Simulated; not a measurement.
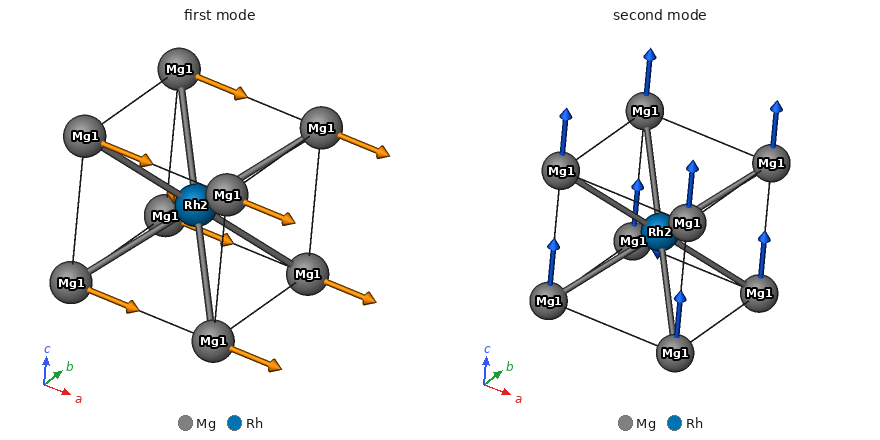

The system is MgRh (Pm-3m, No. 221; 2 atoms in the cell); the picture shows the reference structure; its two panels give the patterns of the first and the second mode as arrows. The energy is mapped over two normal modes frozen in (zone-centre modes of the 2-atom cell of this scan). Coordinates scanned: (1) amplitude of mode 4 (293 cm⁻¹), largest displacement; (2) amplitude of mode 6 (293 cm⁻¹), largest displacement. Nothing is relaxed (the cell and all other modes fixed). Grid: 9 × 9 points; 15 points were computed and 66 follow by symmetry. Points are written as (first, second). Energies are in meV per cell, from the lowest grid point. Method: DFT LDA, scalar-relativistic, plane waves, PAW. Settings: cutoff 520 eV, k-mesh 14×14×14, gaussian smearing 0.15 eV, no spin polarisation.

Its coordinates:

```xyz
2
Lattice="3.0471 0.0000 0.0000 0.0000 3.0471 0.0000 0.0000 0.0000 3.0471" Properties=species:S:1:pos:R:3 pbc="T T T"
Mg    0.0000    0.0000    0.0000
Rh    1.5236    1.5236    1.5236
```

Range: amplitude of mode 4 (293 cm⁻¹), largest displacement from −0.112 to 0.112 Å; amplitude of mode 6 (293 cm⁻¹), largest displacement from −0.112 to 0.112 Å.

What will the energy surface look like?

The lowest grid point is at (0.000 Å, 0.000 Å). It is the only kind of minimum in the scanned range. The highest grid point, (−0.112 Å, −0.112 Å), lies 122 meV above the lowest.

```tsv
second ↓, first →	−0.112	−0.084	−0.056	−0.028	0.000	0.028	0.056	0.084	0.112
0.112	122	95	75	63	59	63	75	95	122
0.084	95	68	49	37	33	37	49	68	95
0.056	75	49	30	19	15	19	30	49	75
0.028	63	37	19	7	4	7	19	37	63
0.000	59	33	15	4	0	4	15	33	59
−0.028	63	37	19	7	4	7	19	37	63
−0.056	75	49	30	19	15	19	30	49	75
−0.084	95	68	49	37	33	37	49	68	95
−0.112	122	95	75	63	59	63	75	95	122
```

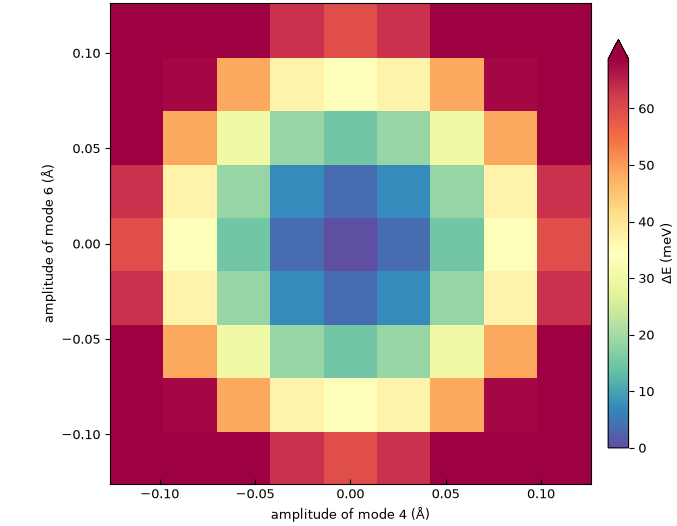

The picture shows one coloured cell a grid point, one colour for all values above the top of the scale.

The whole map (15 points run) took 9.6 min on 1 thread of AMD EPYC 7R43 64-Core Processor (Zen 3), on a shared host.
